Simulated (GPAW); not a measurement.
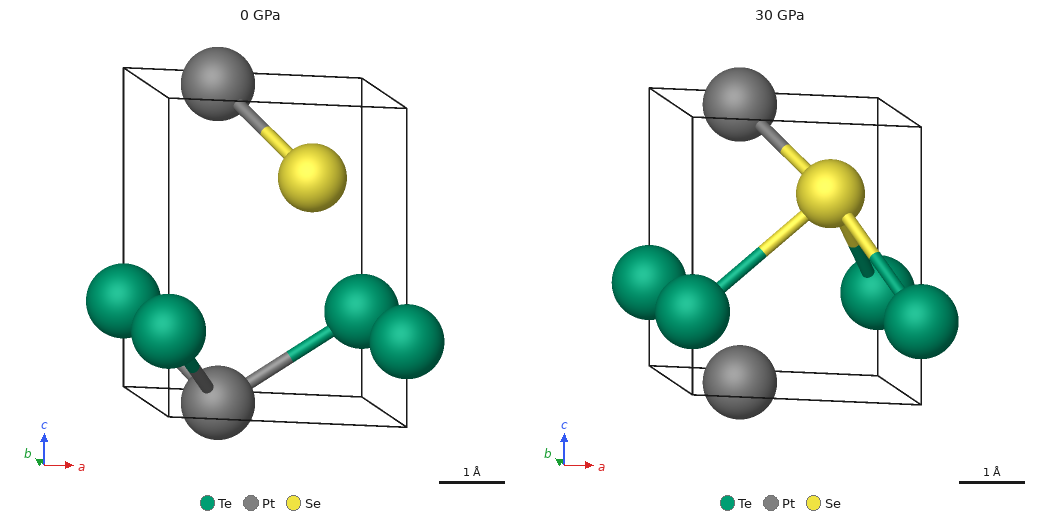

TePtSe, space group P3m1 (No. 156), relaxed (cell and atoms) under a series of hydrostatic pressures; the conventional cell is drawn at the lowest and the highest, to one scale (sticks follow a distance rule). The start was a structure listed in the Materials Project. It needn't be the stable form of this composition.

Alike in all runs: GPAW 26.7.0; functional PBEsol; potentials PAW data sets generated in the run's folder for this functional; cutoff 600 eV; k mesh 6 × 6 × 4 on the run's cell of 3 atoms; occupations fermi-dirac, width 0.05 eV; no spin polarisation; no spin-orbit coupling.

| pressure (GPa) | volume (Å³/atom) | a (Å) | c (Å) |
| --- | --- | --- | --- |
| 0.0 | 21.801 | 3.905 | 4.954 |
| 2.0 | 21.222 | 3.889 | 4.861 |
| 5.0 | ? | ? | ? |
| 10.1 | 19.692 | 3.836 | 4.635 |
| 20.1 | 18.405 | 3.783 | 4.456 |
| 30.1 | 17.486 | 3.746 | 4.317 |

> What equation of state do the given rows imply, and what volume does it predict for the missing row?

The fit gives V0 = 21.79 Å³/atom, B0 = 75 GPa and B0′ = 5.4, which puts the volume at 5.0 GPa at 20.58 Å³/atom. The run gave volume 20.555 Å³/atom; a 3.868 Å; c 4.759 Å.

> Which axis yields most up to 30 GPa?

The c axis: a −4.1 %, c −12.9 %, against −19.8 % in volume.

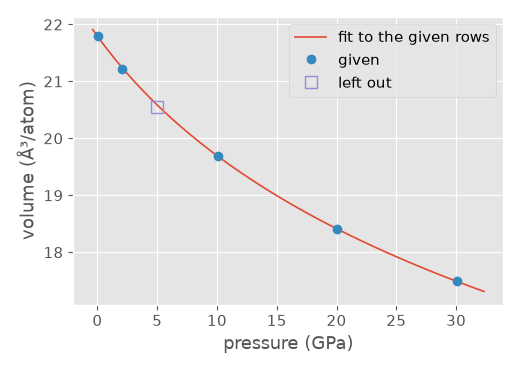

Volume against pressure, with the fit. The structure was kept in its own symmetry, so a change to another phase within this range wouldn't be seen.

Caveat: later steps reuse the first step's grids; spin-orbit coupling is left out, which matters for Pt, if less for volumes and forces than for levels.

Run times: 6 timed runs behind this (PBEsol cell relaxation; inputs of 3 atoms) took 6 to 7.1 min of wall time each (median 6.4 min), on one thread of Arm Neoverse V1. The hosts were shared with other jobs, which can slow a run.
